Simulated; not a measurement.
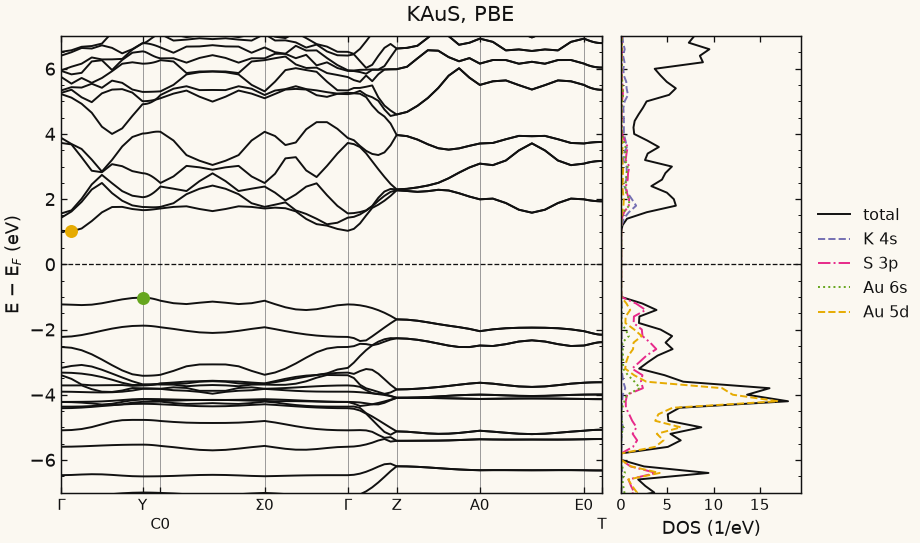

Band structure and density of states of KAuS, space group Cmcm (No. 63), 6 atoms in the cell. Method: DFT, PBE, all-electron LAPW, scalar-relativistic, no spin polarisation, 5×5×4 k mesh, Fermi-Dirac smearing of 0.03 eV. Energies are counted from the Fermi level. The path runs straight from each named point to the next. The partial curves are projected on atomic shells; they sum to less than the total at higher energies, where shells without a projector contribute.

The material is gapped. The gap along this path is 2.03 eV and indirect, from the valence-band top at Y to the conduction-band bottom between Γ and Y; the smallest direct gap is 2.25 eV, between Γ and Y. The top valence level at Y is a single band, not degenerate (spin aside). The top valence band spans 1.1 eV and the lowest conduction band 1.3 eV. The direct gaps are 4.09 eV at T, 2.83 eV at C0 and 2.26 eV at Γ.

The atoms aren't at rest in this cell (largest force 0.3 eV/Å), so the relaxed material can differ. Spin-orbit coupling is left out, which matters for Au.

The run behind this (6 atoms in its input) took 2.1 min of wall time on 2 threads (processor not recorded). The program was a development build.
